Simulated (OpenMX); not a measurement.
# Energy of SnS along an even scaling of the cell

System: SnS (2 atoms in the cell).
Method: Kohn-Sham DFT of a periodic cell, PBE, OpenMX 2013 PBE set, no spin polarisation (OpenMX 3.8.5).

The 7 runs differ only in the geometry, by an even scaling of the cell at fixed fractional positions. The structure derives from a Materials Project entry.

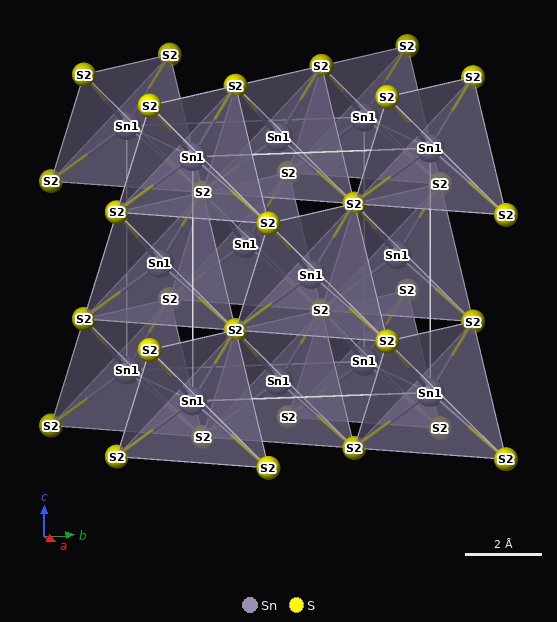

Figure 1. The structure of run 4 (polyhedral view of the cell 4 times as large as that of the calculation, set on its symmetry axes, seen slightly off an axis; polyhedra are completed across the faces of the cell; atoms are numbered from 1 in the order of the input).

## Input of run 4
```
System.CurrrentDirectory             ./
System.Name                          SnS
DATA.PATH                            ./DFT_DATA13
level.of.stdout                      1
level.of.fileout                     0
Species.Number                       2
<Definition.of.Atomic.Species
  Sn  Sn7.0-s3p2d2           Sn_PBE13
  S   S7.0-s2p2d1f1          S_PBE13
Definition.of.Atomic.Species>

Atoms.Number                         2
Atoms.SpeciesAndCoordinates.Unit     FRAC
<Atoms.SpeciesAndCoordinates
    1  Sn    0.0000000000    0.0000000000    0.0000000000   7.000  7.000
    2  S     0.2500000000    0.2500000000    0.2500000000   3.000  3.000
Atoms.SpeciesAndCoordinates>

Atoms.UnitVectors.Unit               Ang
<Atoms.UnitVectors
     0.0000000000    3.2651420000    3.2651420000
     3.2651420000    0.0000000000    3.2651420000
     3.2651420000    3.2651420000    0.0000000000
Atoms.UnitVectors>

scf.XcType                           GGA-PBE
scf.SpinPolarization                 off
scf.ElectronicTemperature            580.226
scf.energycutoff                     500.0
scf.maxIter                          100
scf.EigenvalueSolver                 band
scf.Kgrid                            7 7 7
scf.Mixing.Type                      rmm-diisk
scf.Init.Mixing.Weight               0.05
scf.Min.Mixing.Weight                0.001
scf.Max.Mixing.Weight                0.3
scf.Mixing.History                   25
scf.Mixing.StartPulay                8
scf.criterion                        1.0e-8
scf.stress.tensor                    on
MD.Type                              nomd
```

Command:
```bash
openmx SnS.dat -nt 1 > SnS.std
```

Run 5 has the same physical settings and fractional positions; its lattice vectors (Å) are:
```
   0.000000    3.286766    3.286766
   3.286766    0.000000    3.286766
   3.286766    3.286766    0.000000
```

## Results, with one run withheld

| run | volume per atom (Å³) | free energy per atom, from the lowest run given (meV) | gap on the mesh (eV) |
| --- | --- | --- | --- |
| 1 | 32.722 | 20.37 | 0.20 |
| 2 | 33.418 | 9.77 | 0.26 |
| 3 | 34.114 | 3.08 | 0.32 |
| 4 | 34.810 | 0.00 | 0.38 |
| 5 | 35.506 | ? | ? |
| 6 | 36.203 | 3.66 | 0.48 |
| 7 | 36.899 | 9.56 | 0.53 |

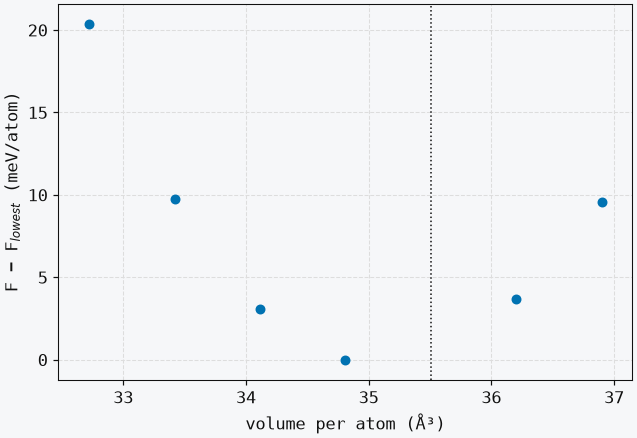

Figure 2. Free energy per atom of the runs given; the dotted line marks run 5.

Fit the runs given and predict run 5.

A cubic polynomial in V^(−2/3) (the Birch–Murnaghan form), fitted to the 6 runs given, misses them by at most 0.06 meV per atom. With x = V^(−2/3) − 0.09410 Å⁻², it reads F = 0.46916 + 1679.6 x + 1.0384e+06 x² − 4.9792e+05 x³ (meV per atom). At run 5 it gives 0.33 meV per atom, and the run itself gives 0.39. The fit has its minimum at 35.094 Å³ per atom, where V d²F/dV² gives 36.7 GPa: the bulk modulus at this level, since symmetry fixes the shape and the positions. The gap on the mesh goes, without turning, from 0.20 eV in run 1 to 0.53 eV in run 7; run 5 has 0.44 eV. These are gaps of this functional on this mesh, which can miss the band edges; they aren't the measured gap.

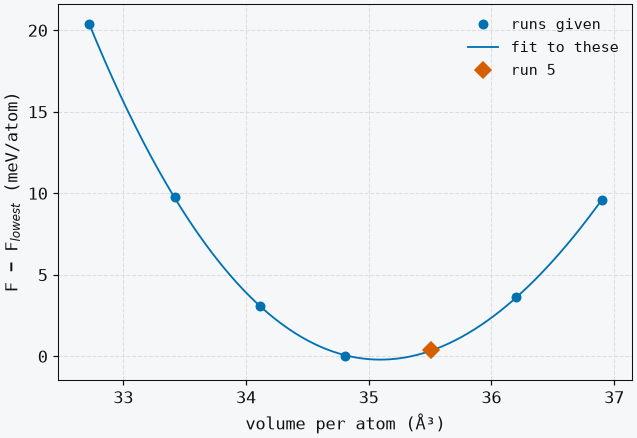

Figure 3. The fit and the withheld run.

## Some lines of the output (run 5)
```
[...]
  Cell_Volume =    479.217748947437 (Bohr^3)
        Total energy (Hartree) at MD = 1
   kloop=0
   kloop=1
   kloop=171
```

Notes: Points of doubt noted for this run: few d functions beyond semicore. With a small basis of atomic orbitals these values can differ much from converged plane-wave results.

Timing: 7 timed runs behind this (PBE single point; inputs of 2 atoms) took 39 to 44 s of wall time each (median 42 s), on one thread of Arm Neoverse V2. The hosts were shared, so the times are rough.
